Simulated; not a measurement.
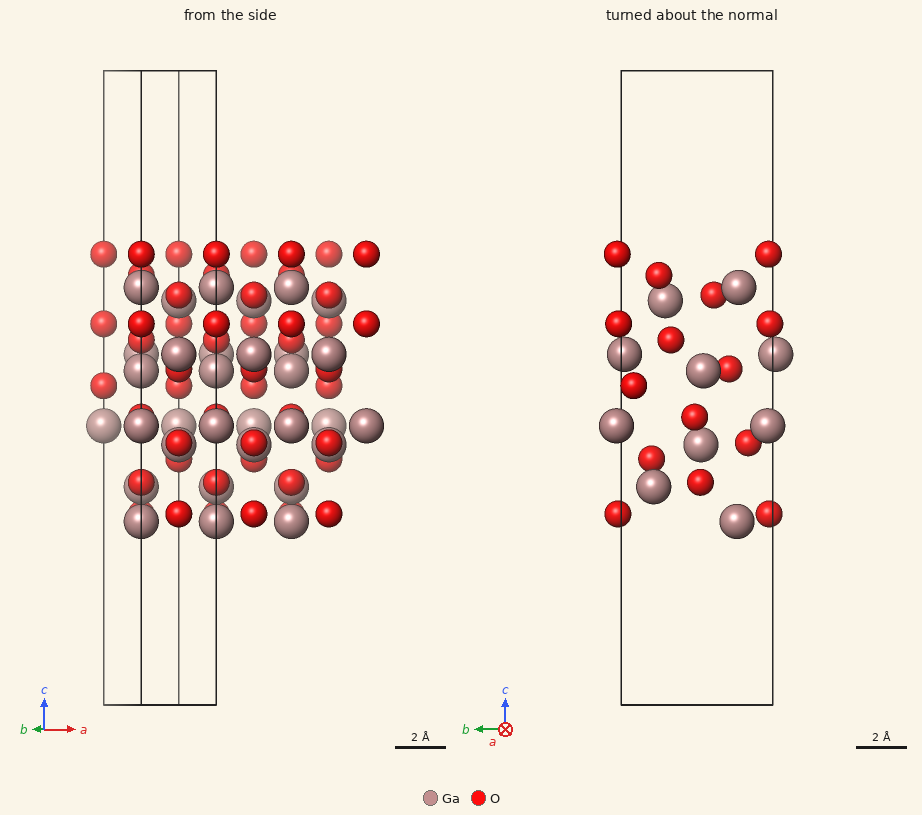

A spheres-only picture of a periodic slab, seen from the side and turned about the normal. The surface normal points up in side views; the box is the simulation cell. 3×1 cells are drawn in the plane, with atoms at the edges repeated.

The cell holds 8 Ga, 12 O. The slab was cut from bulk Ga2O3 (C2/m).

Q: How thick is it?

A: About 11 Å from the lowest to the highest atom, with about 15 Å of vacuum to the next image.

Q: Give the Miller indices of the face.

A: (0 0 1).

The initial geometry was a measured structure from the Crystallography Open Database, from which, or from its relaxed cell, a slab was cut. The atoms were relaxed in a fixed cell with DFT PBEsol, scalar-relativistic, plane waves, PAW.

The PBEsol relaxation behind this (20 atoms in its input) took 11 min of wall time on 2 threads of Intel Xeon 6975P-C (Granite Rapids), with a peak memory of 1.6 GiB. The host was shared, and the program was a development build.
